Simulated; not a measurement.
Geometry relaxation of Si₃₂F (part 1 of 4)

The run: geometry relaxation of Si₃₂F (defect cell, 33 atoms in the cell). Method and program: DFT PBE, scalar-relativistic, plane waves, PAW, spin-polarised.

The structure derives from an entry of the Crystallography Open Database. Figures and captions count atoms from 1; the log counts them from 0 in places.

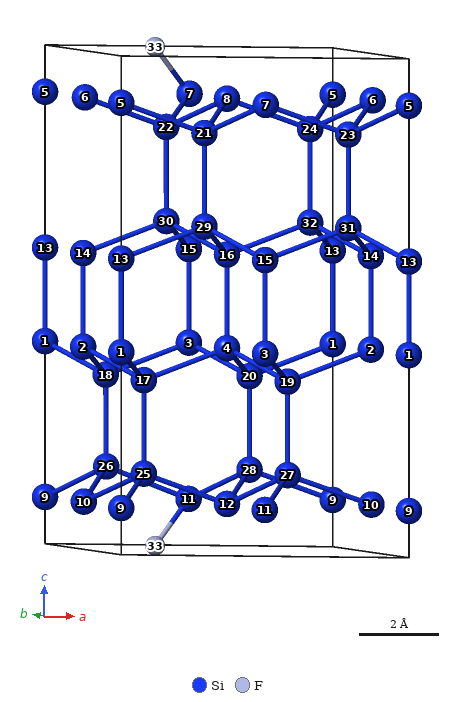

The structure as given in the input (ball-and-stick view of the cell of the calculation, seen at an oblique angle; atoms are numbered from 1 in the order of the input). An atom can appear more than once, as a periodic image.

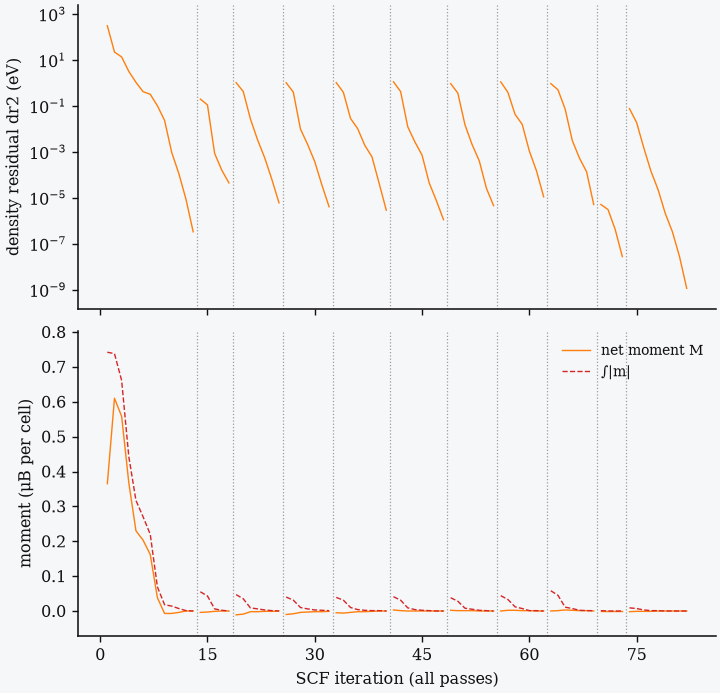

Convergence of the self-consistent field: density residual dr2 and magnetic moment against the SCF iteration. The dotted lines part the SCF passes of the relaxation: geometry steps, rejected trials and re-solves on a re-selected basis. The 11 passes take 4 to 13 iterations each, 82 in all. The net moment goes from 0.4 to 0.0 μB per cell, and ∫|m| falls to zero.

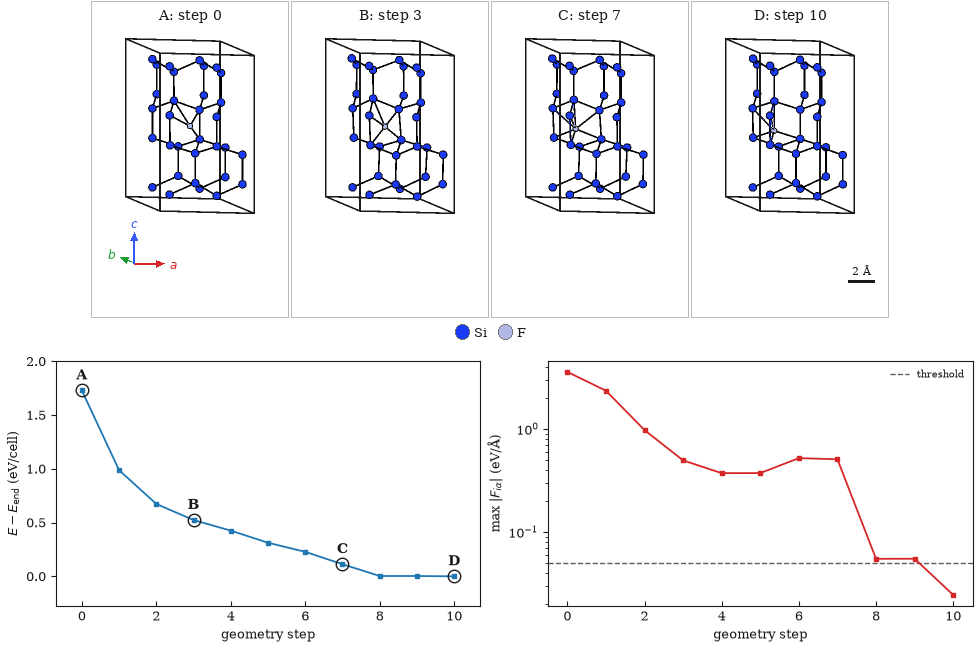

Frames of the relaxation (ball-and-stick view of the cell of the calculation (origin shifted), seen slightly off an axis) above the curves, on which the letters mark them (the first geometry is step 0 here and step 1 in the log).

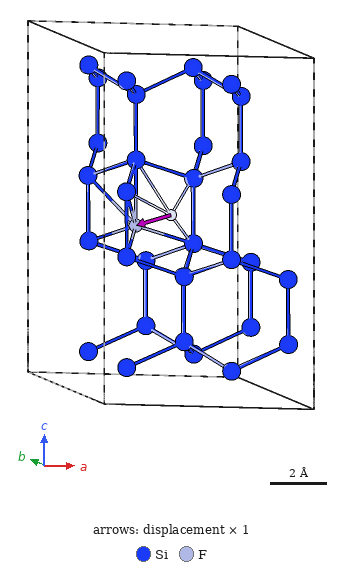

Start (faint) and end (solid) with the displacements as pink arrows, at true length (ball-and-stick view of the cell of the calculation (origin shifted), seen slightly off an axis). The atom that moves furthest is F33 (1.33 Å). By element the largest moves are F 1.33 Å, Si 0.09 Å. The cell stays as it was. Among the contacts that change: Si5–F33 3.567 → 2.288 Å, Si11–F33 1.666 → 2.725 Å, Si9–F33 3.552 → 2.709 Å, Si7–F33 1.734 → 2.340 Å. Bonds break: Si11–F33 (1.67 → 2.73 Å), Si7–F33 (1.73 → 2.34 Å). Among the angles that change: Si7–F33–Si10 159.9° → 124.7°, Si23–Si7–F33 144.9° → 179.4°, Si7–F33–Si26 142.8° → 109.3°. Over 10 geometry steps the energy falls by 1.728 eV per cell of the calculation. The largest force component goes from 3.6 to 0.024 eV/Å. (Atoms are counted from 1 in the order of the input.)

The input that produced these results follows, with the program's output.

### Input file
```yaml
crystal:
  lattice:
    - [7.5896, 0.0, 0.0]
    - [-3.7948, 6.572786, 0.0]
    - [0.0, 0.0, 12.7099]
  atoms:
    - { symbol: Si, position: [0.0, 0.0, 0.4062] }
    - { symbol: Si, position: [0.0, 0.5, 0.4062] }
    - { symbol: Si, position: [0.5, 0.0, 0.4062] }
    - { symbol: Si, position: [0.5, 0.5, 0.4062] }
    - { symbol: Si, position: [0.0, 0.0, 0.9062] }
    - { symbol: Si, position: [0.0073466751, 0.5039550468, 0.9059020775] }
    - { symbol: Si, position: [0.5025186514, 0.0010505408, 0.9049526389], spin: 0.5 }
    - { symbol: Si, position: [0.5, 0.5, 0.9062] }
    - { symbol: Si, position: [0.0, 0.0, 0.0938] }
    - { symbol: Si, position: [0.0043346186, 0.5080064568, 0.0953620385] }
    - { symbol: Si, position: [0.4985415962, -0.0012573232, 0.0928336664], spin: 0.5 }
    - { symbol: Si, position: [0.5, 0.5, 0.0938] }
    - { symbol: Si, position: [0.0, 0.0, 0.5938] }
    - { symbol: Si, position: [0.0, 0.5, 0.5938] }
    - { symbol: Si, position: [0.5, 0.0, 0.5938] }
    - { symbol: Si, position: [0.5, 0.5, 0.5938] }
    - { symbol: Si, position: [0.166667, 0.333333, 0.3437] }
    - { symbol: Si, position: [0.166667, 0.833333, 0.3437] }
    - { symbol: Si, position: [0.666667, 0.333333, 0.3437] }
    - { symbol: Si, position: [0.666667, 0.833333, 0.3437] }
    - { symbol: Si, position: [0.333333, 0.166667, 0.8437] }
    - { symbol: Si, position: [0.3343461453, 0.6723881944, 0.8447952226], spin: 0.5 }
    - { symbol: Si, position: [0.833333, 0.166667, 0.8437] }
    - { symbol: Si, position: [0.833333, 0.666667, 0.8437] }
    - { symbol: Si, position: [0.166667, 0.333333, 0.1563] }
    - { symbol: Si, position: [0.1695521605, 0.8376842543, 0.1597162514], spin: 0.5 }
    - { symbol: Si, position: [0.666667, 0.333333, 0.1563] }
    - { symbol: Si, position: [0.666667, 0.833333, 0.1563] }
    - { symbol: Si, position: [0.333333, 0.166667, 0.6563] }
    - { symbol: Si, position: [0.333333, 0.666667, 0.6563] }
    - { symbol: Si, position: [0.833333, 0.166667, 0.6563] }
    - { symbol: Si, position: [0.833333, 0.666667, 0.6563] }
    - { symbol: F, position: [0.3404609169, 0.8411089356, 0.0017481955], spin: 0.5 }
magnetization:
  spin_polarized: true
basis:
  ecutwfc: 420
  fft_grid_basis: typed
kpoints:
  mp_grid: { grid: [3, 3, 1] }
hamiltonian:
  xc: pbe
  pseudopotentials: { kind: paw }
scf:
  occupations: { method: gaussian, width: 0.05 }
output:
  forces: true
  stress: false
  eigenvalues: false
  bader: false
  write_density: false
  volumetric_format: npy
  populations: true
relax:
  adjacent_minimum: "off"
  max_steps: 30
  f_tol: 0.05
```

Command:
```bash
dft run input.yaml --threads 4 --pin off --max-ram 10240MiB --backend cpu --events-out ev --progress --plain --runs-dir out
```

### The program's output
```
settings of this run that can trade accuracy for cost: output.eigenvalues: false. Do not mix this run's numbers with those of runs without the same settings; the input reference describes each key
Engine: dft, aarch64-unknown-linux-gnu
Pseudopotentials: kind: paw
Pseudopotential: Si, paw, valence charge 4, recommended cutoff 420 eV (normal), Si.paw
Pseudopotential: F, paw, valence charge 7, recommended cutoff 420 eV (normal), F.paw
Functional definition: PBE
  parameter kappa = 0.804
  parameter beta = 0.06672455060314922
  exchange = pbe_x(kappa = kappa, mu = beta*pi^2/3)
  correlation = pbe_c(beta = beta)
Crystal: 33 atoms, lattice volume = 634.031 Å³
Basis set: ecut = 420 eV, 12427 PW (Γ), exchange–correlation on 108×108×180 points (8 copies of the dense FFT grid, shifted against one another)
Bands: 102, of which v1, the nominal top of the filled ones, is band 68 counted from 1 (67 counted from 0)
Symmetry: 1 space group operations
Space group: P1 (ITA 1), of the structure as read, at distance tolerance 8.6e-5 Å
Magnetic group: BNS 1.1 (UNI 1), of the structure as read, at distance tolerance 8.6e-5 Å
k-points: 5 of 9 (time reversal used)
Non-local potential: Si, projectors of the file, l = 0: 2, l = 1: 2, l = 2: 2
Non-local potential: F, projectors of the file, l = 0: 2, l = 1: 2, l = 2: 1
PAW form: soft (Blöchl's): semilocal exchange-correlation on the pseudo side does not see the compensation charge
PAW one-centre angular grid: Si, 110 points (default); XC on 64 Gauss nodes
PAW one-centre angular grid: F, 110 points (default); XC on 64 Gauss nodes
Initial density: superposition of atomic densities (chi_scale 0.1, normalization cell, long waves 53 % of neutral atoms (reshape's long-wave potential 1.53 eV rms, cloud 1.68 Å wide))
Starting moments: Σ|m| = 2.5 μB on 5 of 33 sites
Initial wavefunctions: pseudopotential atomic-orbital guess
Functional: x = pbe(κ = 0.804, μ = 0.2195149727645171), c = pbe(β = 0.06672455060314922)
SCF iter   1: F=—  HF=-21177.691260 eV  |F-HF|=—  |Δ(HF+E_count)|=         —  Δρ=8.40e-2 (↑8.40e-2 ↓7.42e-2)  dr2=3.08e2  dr2_m=2.43e-1  M=0.365 μB ∫|m|=0.742 μB  β_m=0.30  ethr=3.10e-3  ⟨swp⟩=6.9  Hψ=5227  notcnv=0  defer=34
preconditioner: auto → Kerker (q_TF=auto, 2.108 Å⁻¹)  [metal: Δε(μ)=0.011 eV  Ē_g=8.009 eV  σ=0.050 eV  W_gap=0.12  n_scr=98 (ndim 8)  ℏωp=17.0 eV  f_vac=0.000  D(μ)=9.17/eV (n_scr^D=36)]
spin=Collinear: Kerker preconditioning applied to the charge; magnetization (m = ρ↑ − ρ↓) channel mixes plain (no charge-response kernel on spin).
SCF iter   2: F=—  HF=-21155.005340 eV  |F-HF|=—  |Δ(HF+E_count)|=    2.27e1  Δρ=2.87e-2 (↑2.48e-2 ↓2.87e-2)  dr2=2.20e1  dr2_m=1.91e-1  M=0.610 μB ∫|m|=0.738 μB  β_m=0.30  ethr=3.10e-3  ⟨swp⟩=4.9  Hψ=3132  notcnv=0  defer=261
SCF iter   3: F=—  HF=-21152.906372 eV  |F-HF|=—  |Δ(HF+E_count)|=    2.10e0  Δρ=1.79e-2 (↑1.65e-2 ↓1.79e-2)  dr2=1.35e1  dr2_m=9.96e-2  M=0.558 μB ∫|m|=0.661 μB  β_m=0.30  ethr=3.10e-3  ⟨swp⟩=2.1  Hψ=1917  notcnv=0  defer=268
SCF iter   4: F=—  HF=-21150.609628 eV  |F-HF|=—  |Δ(HF+E_count)|=    2.30e0  Δρ=1.14e-2 (↑1.14e-2 ↓6.75e-3)  dr2=3.17e0  dr2_m=6.27e-2  M=0.368 μB ∫|m|=0.443 μB  β_m=0.30  ethr=3.10e-3  ⟨swp⟩=3.7  Hψ=1588  notcnv=0  defer=268
SCF iter   5: F=—  HF=-21150.245670 eV  |F-HF|=—  |Δ(HF+E_count)|=   3.64e-1  Δρ=5.41e-3 (↑5.41e-3 ↓3.71e-3)  dr2=1.06e0  dr2_m=3.88e-2  M=0.230 μB ∫|m|=0.317 μB  β_m=0.30  ethr=2.35e-3  ⟨swp⟩=3.2  Hψ=1848  notcnv=0  defer=277
SCF iter   6: F=—  HF=-21150.183521 eV  |F-HF|=—  |Δ(HF+E_count)|=   6.21e-2  Δρ=3.62e-3 (↑2.30e-3 ↓3.62e-3)  dr2=4.14e-1  dr2_m=2.36e-2  M=0.203 μB ∫|m|=0.270 μB  β_m=0.30  ethr=7.85e-4  ⟨swp⟩=2.8  Hψ=1574  notcnv=0  defer=280
Mixer restart at iter 6: flushing history
spin-set hold released at iteration 6 (site moments contracting): the magnetisation degrees of freedom join the quasi-Newton model from the next iteration; the mixer history was flushed
SCF iter   7: F=—  HF=-21150.180778 eV  |F-HF|=—  |Δ(HF+E_count)|=   2.74e-3  Δρ=2.42e-3 (↑1.93e-3 ↓2.42e-3)  dr2=3.21e-1  dr2_m=1.38e-2  M=0.162 μB ∫|m|=0.220 μB  β_m=0.65  ethr=3.07e-4  ⟨swp⟩=1.6  Hψ=792  notcnv=0  defer=280
SCF iter   8: F=—  HF=-21150.179562 eV  |F-HF|=—  |Δ(HF+E_count)|=   1.22e-3  Δρ=1.14e-3 (↑8.44e-4 ↓1.14e-3)  dr2=1.01e-1  dr2_m=4.07e-4  M=0.038 μB ∫|m|=0.069 μB  β_m=0.62  ethr=2.38e-4  ⟨swp⟩=3.3  Hψ=1058  notcnv=0  defer=280
SCF iter   9: F=—  HF=-21150.169936 eV  |F-HF|=—  |Δ(HF+E_count)|=   9.63e-3  Δρ=5.52e-4 (↑3.59e-4 ↓5.52e-4)  dr2=2.34e-2  dr2_m=5.62e-4  M=-0.007 μB ∫|m|=0.018 μB  β_m=0.75  ethr=7.46e-5  ⟨swp⟩=2.2  Hψ=1645  notcnv=0  defer=280
SCF iter  10: F=—  HF=-21150.167971 eV  |F-HF|=—  |Δ(HF+E_count)|=   1.96e-3  Δρ=1.23e-4 (↑1.13e-4 ↓1.23e-4)  dr2=9.41e-4  dr2_m=2.91e-5  M=-0.007 μB ∫|m|=0.014 μB  β_m=0.88  ethr=1.73e-5  ⟨swp⟩=2.1  Hψ=1049  notcnv=0  defer=280
SCF iter  11: F=—  HF=-21150.168157 eV  |F-HF|=—  |Δ(HF+E_count)|=   1.86e-4  Δρ=4.57e-5 (↑4.57e-5 ↓4.36e-5)  dr2=1.12e-4  dr2_m=3.69e-6  M=-0.004 μB ∫|m|=0.007 μB  β_m=0.94  ethr=6.97e-7  ⟨swp⟩=2.4  Hψ=1399  notcnv=0  defer=280
SCF iter  12: F=—  HF=-21150.168215 eV  |F-HF|=—  |Δ(HF+E_count)|=   5.79e-5  Δρ=1.08e-5 (↑1.08e-5 ↓1.00e-5)  dr2=8.49e-6  dr2_m=1.08e-7  M=-0.000 μB ∫|m|=0.001 μB  β_m=0.97  ethr=4.63e-8  ⟨swp⟩=2.6  Hψ=3132  notcnv=0
SCF iter  13: F=-21150.168216 eV  HF=-21150.168216 eV  |F-HF|=2.92e-8  |Δ(HF+E_count)|=   7.90e-7  Δρ=2.88e-6 (↑2.88e-6 ↓2.51e-6)  dr2=3.31e-7  dr2_m=1.05e-8  M=-0.000 μB ∫|m|=0.000 μB  ethr=6.29e-9  ⟨swp⟩=3.0  Hψ=2212  notcnv=0
WARN: the starting moments were not kept: the SCF closed with an absolute magnetisation of 3.5e-4 μB, where they sum to 2.5 μB in size (5 sites). That is at most 0.1 of that sum. Measured as dr2_m measures the in/out step, that magnetisation stands 2.1e-9 eV from none, at or under the dr2_threshold of 6.3e-5 eV: it is no larger than a step whose dr2_m would equal this threshold. The system may hold no moment; this SCF shows only that its start led to no more than that. To try another start: raise the starting moments (crystal.atoms[].spin, magnetization.per_species, magnetization.initial_magnetization, or on a non-collinear deck that types none of these the spinor_matrix: blocks that start its atoms; where the total moment is fixed, keep their sum and leave initial_magnetization as it is; typed ones take the place of any that the run laid by itself, positive ones on a crystal's lanthanoids without a Hubbard term where scf.initial_density.shell_occupations: [] is typed) or, if the notice of its spin-set hold's release reads "site moments contracting" or "site moments show no strong build", lengthen the hold (scf.mixing.spin_hold: { on: { confirm: 4 } }). Each may lead to a state that holds a moment. A second SCF, from the converged charge density, with the starting moments and any scf.initial_density.shell_occupations laid on it anew, would have followed, and was not run: the deck does not ask for one (magnetization.retry_lost_moments is false, the default). To let it run, set magnetization.retry_lost_moments: true and run the deck again, where that key's refused combinations let it; where memory then withholds it, that run's warning says so.
SCF 1 converged in 13 iterations: F = -21150.168216 eV  dr2 = 3.31e-7
  greatest PAW one-centre occupation: 0.945 electrons in one spin orbital (limit 2), on the F atom at site 32 (counted from 0), in its partial waves of l = 0
relax step   1: F+E_penalty+E_count = -21150.16821571 eV  Δ(F+E_penalty+E_count) = +0.000e0 eV  max|allowed force component| = 3.588e0 eV/Å  Δτ_max = 0.0000 Å  (13 SCF iters, dr2 threshold 6.25e-5 eV, accepted)
Initial density: handed on by an earlier stage of this run
Starting moments: Σ|m| = 2.5 μB on 5 of 33 sites; this step starts from the density that it was given
Initial wavefunctions: those handed on with the density
iter 1 solved again at ethr=1.46e-4 eV; its pass at ethr=3.10e-3 eV (dr2=1.98e-1 eV) is discarded
```

The run behind this (33 atoms in its input) took 2.8 min (wall time) on 4 threads of Arm Neoverse V2, with a peak memory of 1.7 GiB. The host was shared, so the time is rough. The program was a development build.
